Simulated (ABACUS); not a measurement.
# Ag: 7 runs along one coordinate

System: Ag (Fm-3m, 1 atom in the cell).
Method: Kohn-Sham DFT of a periodic cell, PBEsol, PseudoDojo NC SR 0.4.1 PBEsol standard, no spin polarisation (ABACUS 3.10.1).

The 7 runs differ only in the geometry, by an even scaling of the cell at fixed fractional positions. The structure derives from an entry of the Crystallography Open Database.

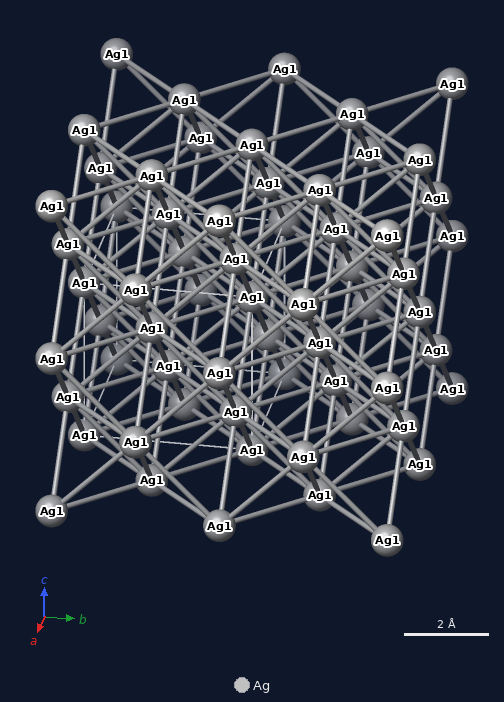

Figure 1. The structure of run 4 (ball-and-stick view of the cell 4 times as large as that of the calculation, set on its symmetry axes, repeated 2 × 2 × 2, seen at an oblique angle; atoms are numbered from 1 in the order of the input). An atom can appear more than once, as a periodic image.

**Input of run 4**
```
INPUT_PARAMETERS
suffix              Ag
calculation         scf
basis_type          pw
pseudo_dir          ./
symmetry            1
dft_functional      pbesol
ecutwfc             82
pseudo_rcut         7
nspin               1
nbands              14
ks_solver           dav
smearing_method     fd
smearing_sigma      0.00367493
scf_thr             1e-08
scf_nmax            100
mixing_type         broyden
mixing_beta         0.7
cal_force           1
cal_stress          1
kpar                4
```

**File STRU of run 4**
```
ATOMIC_SPECIES
Ag 107.8682 Ag.upf

LATTICE_CONSTANT
1.8897261246

LATTICE_VECTORS
0.0000000000 2.0427500000 2.0427500000
2.0427500000 0.0000000000 2.0427500000
2.0427500000 2.0427500000 0.0000000000

ATOMIC_POSITIONS
Direct

Ag
0.0
1
0.0000000000 0.0000000000 0.0000000000 1 1 1
```

**File KPT of run 4**
```
K_POINTS
0
Gamma
11 11 11 0 0 0
```

Command:
```bash
OMP_NUM_THREADS=1 mpirun -np 4 abacus > log
```

Lattice vectors (Å) and fractional positions of run 4:
```
   0.000000    2.042750    2.042750
   2.042750    0.000000    2.042750
   2.042750    2.042750    0.000000
Ag  0.000000  0.000000  0.000000
```

Run 2 differs from it as follows:
```diff
-0.0000000000 2.0427500000 2.0427500000
-2.0427500000 0.0000000000 2.0427500000
-2.0427500000 2.0427500000 0.0000000000
+0.0000000000 2.0151418859 2.0151418859
+2.0151418859 0.0000000000 2.0151418859
+2.0151418859 2.0151418859 0.0000000000
```

**Results, with one run withheld**

```csv
run,volume per atom (Å³),"free energy per atom, from the lowest run given (meV)",pressure (GPa)
1,16.025,8.27,4.72
2,16.366,?,?
3,16.707,0.00,−0.87
4,17.048,3.86,−3.09
5,17.389,12.11,−5.01
6,17.730,24.17,−6.66
7,18.071,39.46,−8.06
```

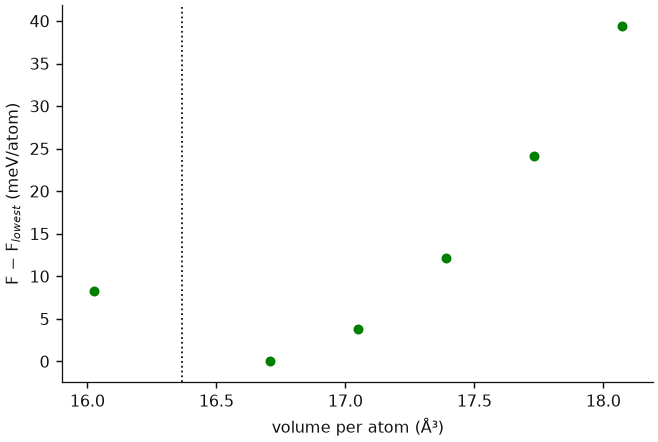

Figure 2. Free energy per atom of the runs given; the dotted line marks run 2.

What should run 2 give?

A cubic polynomial in V^(−2/3) (the Birch–Murnaghan form), fitted to the 6 runs given, misses them by at most 0.01 meV per atom. With x = V^(−2/3) − 0.15043 Å⁻², it reads F = 5.6735 − 3668.9 x + 5.5949e+05 x² + 3.9353e+06 x³ (meV per atom). At run 2 it gives 1.20 meV per atom, and the run itself gives 1.22. The slope of the fit gives a pressure −dF/dV of 1.88 GPa there, and the run prints 1.78 GPa. The two needn't agree exactly: the fit is approximate, and the printed stress carries an error of its own. The fit has its minimum at 16.611 Å³ per atom, where V d²F/dV² gives 121 GPa: the bulk modulus at this level, since symmetry fixes the shape and the positions.

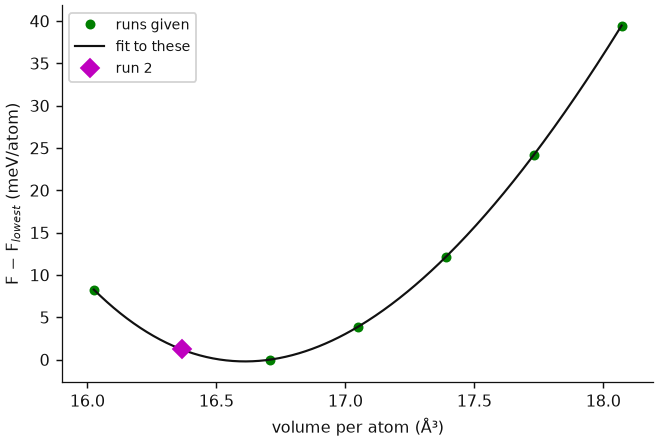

Figure 3. The fit and the withheld run.

**Some lines of the output (run 2)**
```
[...]
                          Volume (Bohr^3) = 110.444
                             Volume (A^3) = 16.3661
 E_Fermi        1.3808305326         18.7871632160
 E_Fermi        1.3392346522         18.2212222291
 E_Fermi        1.3518416266         18.3927489150
 E_Fermi        1.3505952070         18.3757905070
 E_Fermi        1.3504283204         18.3735198981
 E_KS(sigma->0) -309.7967277223      -4215.0007187778
 E_Fermi        1.3504305181         18.3735497997
 final etot is -4215.0017275 eV
 EFERMI = 18.3735498 eV
 TOTAL-PRESSURE: 17.807292 KBAR
 !FINAL_ETOT_IS -4215.0017274864376304 eV
```

Timing: 7 timed runs behind this (PBEsol equation of state) took 3 to 7.9 s of wall time each (median 3.4 s), on 4 MPI ranks of Intel Xeon Platinum 8259CL (Skylake/Cascade Lake). The hosts were shared with other jobs.
